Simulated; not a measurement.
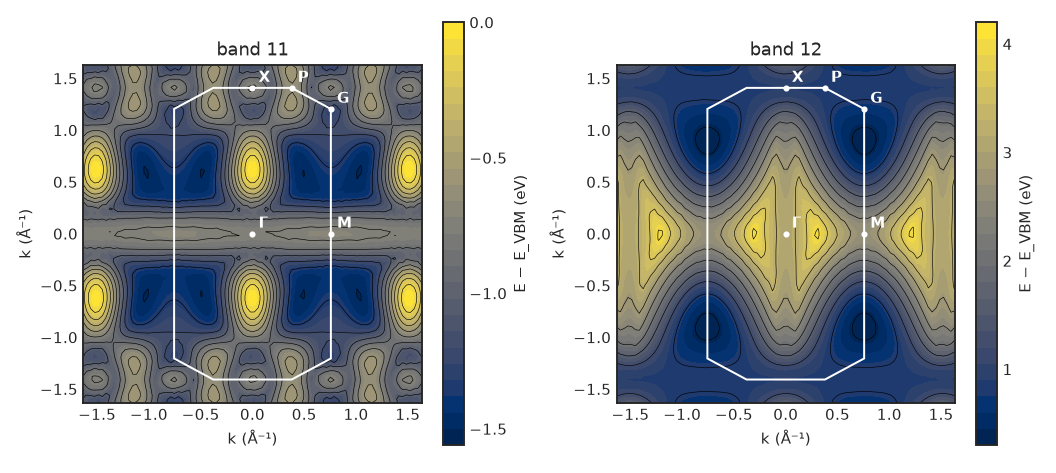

Two bands of Al2Os (I4/mmm) over the plane through Γ, M and X: the highest mostly filled and the lowest mostly empty one.

Level of theory: DFT PBE, scalar-relativistic, plane waves, PAW; levels and slopes on a dense k mesh at the converged density. No spin polarisation. The levels come from a k mesh of 24×24×24 points. The geometry was not relaxed (residual pressure 5 GPa). The cell comes from a database of computed structures, not from a measurement.

**Give both levels and their distance at the named points.**

```tsv
point	lower band (eV)	upper band (eV)	distance (eV)
Γ	−0.74	3.10	3.84
M	−0.70	2.69	3.40
X	−0.69	0.88	1.56
P	−0.62	0.88	1.50
```

**Where are the band edges of the whole zone?**

The valence band has four equivalent maxima on the Γ–X line, principal masses 0.13, 0.30 and 0.46 mₑ; the conduction band has four equivalent minima on the G–M line, principal masses 0.61, 0.64 and 0.77 mₑ. The gap is indirect, 0.30 eV at this level of theory, which underestimates gaps and can reorder valleys that lie close.

Spin-orbit coupling, left out here, can change the gap, its kind, the place of the band edges and the masses, since the compound holds Os. The mesh is coarse (steps of 0.12 Å⁻¹).

Run time: the run behind this (3 atoms in its input) took 36 s of wall time on one thread of Arm Neoverse V2, with a peak memory of 0.61 GiB. The command was `dft run input.yaml --threads 1 --pin off --max-ram 3072MiB --backend cpu --events-out ev --progress --plain --runs-dir out`. The host was shared with other jobs. The program was a development build.
